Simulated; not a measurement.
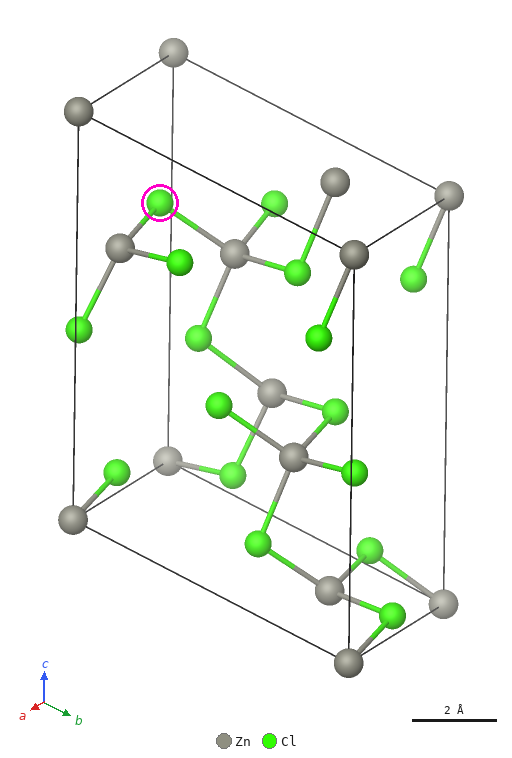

The figure gives a ball-and-stick picture of the atoms, viewed slightly off an axis. Lines trace the edges of the unit cell.

The composition is ZnCl2.

**What is Zn bonded to?**

Each Zn has four Cl in a distorted tetrahedral arrangement at about 2.2 to 2.5 Å.

**Describe the circled atom and its bonds.**

It is a chlorine atom, bonded to two Zn in a bent arrangement at about 2.2 to 2.3 Å.

**Does the bonding give isolated units, chains, sheets or a framework?**

The bonds build a three-dimensional framework.

Starting structure: a structure as deposited in the Crystallography Open Database. The cell is a frame of a molecular-dynamics run on it. The program was used for an electronic-structure calculation on it.

At this level of theory the cell isn't at rest (force components up to 0.7 eV/Å), so its distances can differ from those at equilibrium, the more so the softer the solid.
